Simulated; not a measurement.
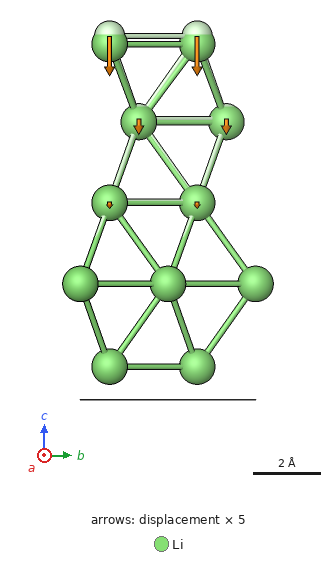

A constrained relaxation of a slab of composition Li (cut from the R-3m phase). The starting structure is drawn faded, the final one solid; orange arrows show the displacements, magnified 5 times.

A ball-and-stick model of the 2 × 2 repeat of the cell, outlined in the plane, without the vacuum, seen along the a axis.

Case: clean slab, lower half held. The slab is the (0 0 1) face of Li. 2 atoms are held fixed.

Level of theory: DFT PBEsol, scalar-relativistic, plane waves, PAW. Set-up: plane-wave cutoff 420 eV; k-point mesh 12 × 12 × 1; occupations gaussian; smearing width 0.1 eV; no spin polarisation; dipole correction; atoms relaxed in a fixed cell; force threshold 0.03 eV/Å; at most 70 steps.

### Describe the change and its energy.

A Li atom moves most: 0.25 Å along the normal (−c). The cell doesn't change. Some distances before and after: Li–Li 3.060 → 2.943 Å, Li–Li 3.059 → 3.015 Å. After 2 geometry steps the energy has fallen by 8.6 meV per cell of the calculation. The largest force component left free by the constraints goes from 0.091 to 0.0024 eV/Å.

Run time: a run of the PBEsol relaxation behind this (5 atoms in its input) took 13 s of wall time on one thread (processor not recorded). The program was a development build.
